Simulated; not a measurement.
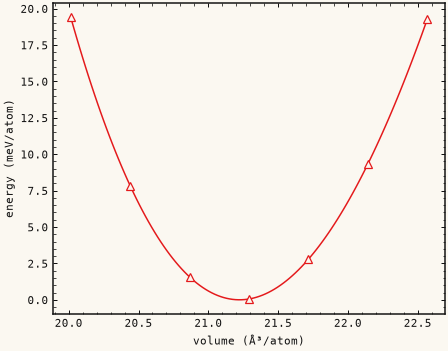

The plot gives the computed energy against volume.

Calculation: plane-wave DFT, no spin polarisation; energies at scaled volumes of the given cell, shape and fractions fixed, counted from the fit's minimum, third-order Birch-Murnaghan fit. Level: PBEsol.

> For which of these solids was it computed?
A. TiRh₃, Pm-3m (No. 221)
B. SiGe, P6_3mc (No. 186)
C. LaBi, Fm-3m (No. 225)

B, SiGe: energy from 0.05 meV/atom to 19.42 meV/atom, V0 21.22 Å³/atom, B0 81.1 GPa. The others give: TiRh₃, energy from 0.10 meV/atom to 58.94 meV/atom, V0 13.72 Å³/atom, B0 259 GPa; LaBi, energy from 0.02 meV/atom to 21.86 meV/atom, V0 35.29 Å³/atom, B0 53 GPa.

For LaBi, limits of the calculation: spin-orbit coupling left out, heavy elements.

For SiGe, limits of the calculation: the atomic fractions, and in a volume scan the shape, are frozen while scaling, which makes layered, chain and framework solids too stiff.

Run times: 3 timed runs behind this (PBEsol equation of state; inputs of 2 to 4 atoms) took 12 to 61 s of wall time each, on 1 to 2 threads of Arm Neoverse V1 or Intel Xeon at 2.3 GHz. The hosts were shared, so the times are rough. The program was a development build.
